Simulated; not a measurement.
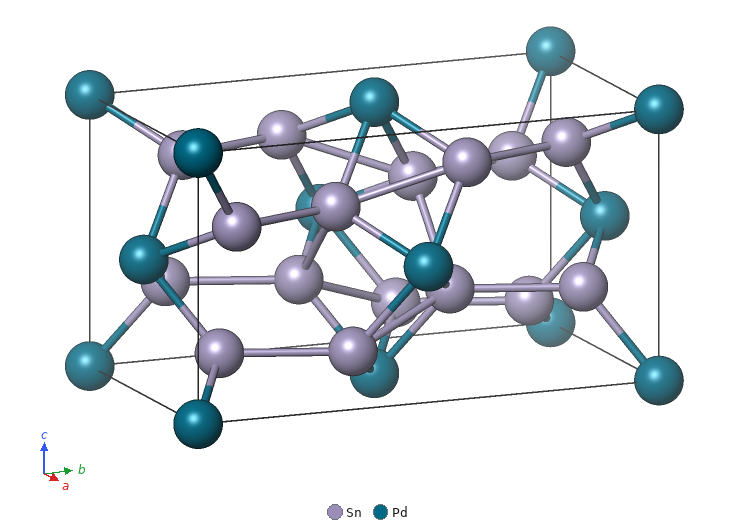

An orthographic ball-and-stick view of the structure, slightly off an axis. One conventional unit cell is outlined, and atoms on its boundary appear in each equivalent place.

Size of the cell: a = 6.549 Å, b = 11.705 Å, c = 6.516 Å, α = 90.00°, β = 90.00°, γ = 90.00°.

Bonding distances used: Pd–Sn up to 3.16 Å, Sn–Sn up to 3.25 Å (cut-off distances).

The composition is Sn4Pd.

Which Bravais lattice does it have?

Answer. Base-centred orthorhombic.

What is the Hermann-Mauguin symbol of the space group?

Answer. Ccce (No. 68), with Sn on 16i and Pd on 4a.

The cell started as a structure based on an entry of the Crystallography Open Database. It was relaxed at fixed volume with DFT PBEsol, scalar-relativistic, plane waves, PAW.

Cost: a run of the PBEsol fixed-volume relaxation behind this (10 atoms in its input) took 3.1 min of wall time on 2 threads of Arm Neoverse V1, with a peak memory of 1.1 GiB. The host was shared, so the time is rough. The program was a development build.
